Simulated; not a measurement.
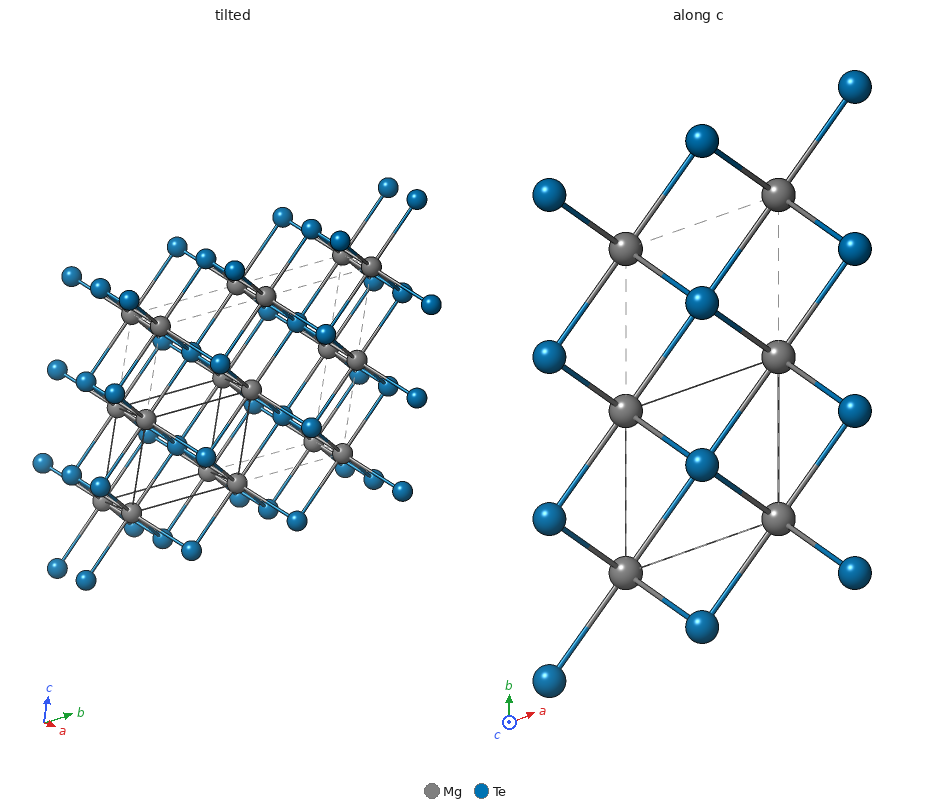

View slightly off an axis and along the c axis, drawn as a ball-and-stick model. 1×2×2 cells are drawn; the solid outline is the simulation cell. A few atoms beyond the faces are included.

Input deck:
```yaml
crystal:
  lattice:
    - [0.0, 2.9754143515, 2.9754143515]
    - [2.9754143515, 0.0, 2.9754143515]
    - [2.9754143515, 2.9754143515, 0.0]
  atoms:
    - { symbol: Mg, position: [0.0, 0.0, 0.0] }
    - { symbol: Te, position: [0.5, 0.5, 0.5] }
kpoints:
  mp_grid: { grid: [6, 6, 6] }
hamiltonian:
  xc: r2scan
scf:
  occupations: { method: fixed }
dielectric: {}
```
Run as:
```sh
dft run input.yaml --threads 2 --pin off --max-ram 2211MiB --backend cpu --events-out ev --progress --plain --runs-dir out
```

Electronic-structure method: DFT, r2SCAN, plane waves, PAW. Parameters: a plane-wave cutoff of 500 eV, a 6×6×6 k-point grid, no spin polarisation.

**Predict the gap.**

A semiconductor at this level, with a gap of 0.99 eV, indirect; the smallest direct gap is 2.85 eV.

**What is the electronic dielectric constant?**

ε∞ averages 7.5.

Starting structure: a structure listed in the Materials Project. Earlier steps of the study may have refined or changed the cell and positions. It went into a calculation with the program.

Cost: the run behind this (2 atoms in its input) took 71 s of wall time on 2 threads of Arm Neoverse N1, with a peak memory of 0.79 GiB. The host was shared with other jobs. The program was a development build.
